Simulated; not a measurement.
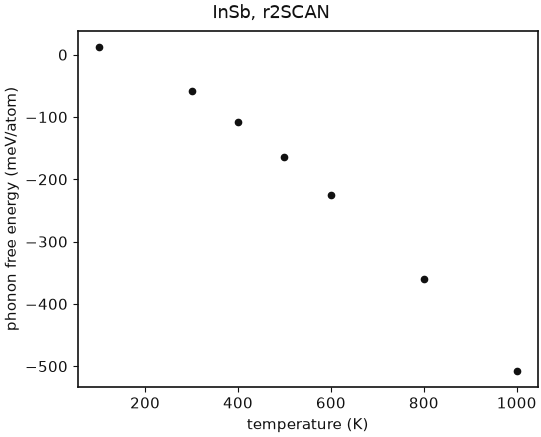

The plot gives the computed phonon free energy against temperature for InSb, space group F-43m (No. 216).

The given structure:
```cif
data_structure
_symmetry_space_group_name_H-M 'P 1'
_symmetry_Int_Tables_number 1
_cell_length_a 4.6359
_cell_length_b 4.6359
_cell_length_c 4.6359
_cell_angle_alpha 60.000
_cell_angle_beta 60.000
_cell_angle_gamma 60.000
_cell_volume 70.45
loop_
_atom_site_label
_atom_site_type_symbol
_atom_site_fract_x
_atom_site_fract_y
_atom_site_fract_z
_atom_site_occupancy
In1 In 0.00000 0.00000 0.00000 1
Sb1 Sb 0.75000 0.75000 0.75000 1
```

Calculation: plane-wave density functional theory, PAW datasets, Gaussian smearing 0.15 eV: harmonic lattice thermodynamics at fixed volume from displacements in the supercell given. Level: r2SCAN, no spin polarisation.

- PAW set: soft_2
- wave cutoff: 500 eV
- symmetry use: detected
- k mesh of unit cell: 10×10×10
- supercell: (2, 2, 2)

The points at temperature 200 K, 700 K and 900 K are left out of the plot. What values does the calculation give there?

```csv
temperature (K),phonon free energy (meV/atom)
200,-16
700,-290
900,-432
```

Caveats: a metal or a gap under 0.1 eV, low and unstable modes depend on mesh and smearing.

Timing: the r2SCAN phonon run behind this took 13 min of wall time on 4 threads of Intel Xeon at 2.5 GHz (Skylake/Cascade Lake), with a peak memory of 5.6 GiB. Launch command: `dft run input.yaml --threads 4 --pin off --max-ram 7168MiB --backend cpu --events-out ev --progress --plain --runs-dir out`. The host was shared with other jobs. The program was a development build.
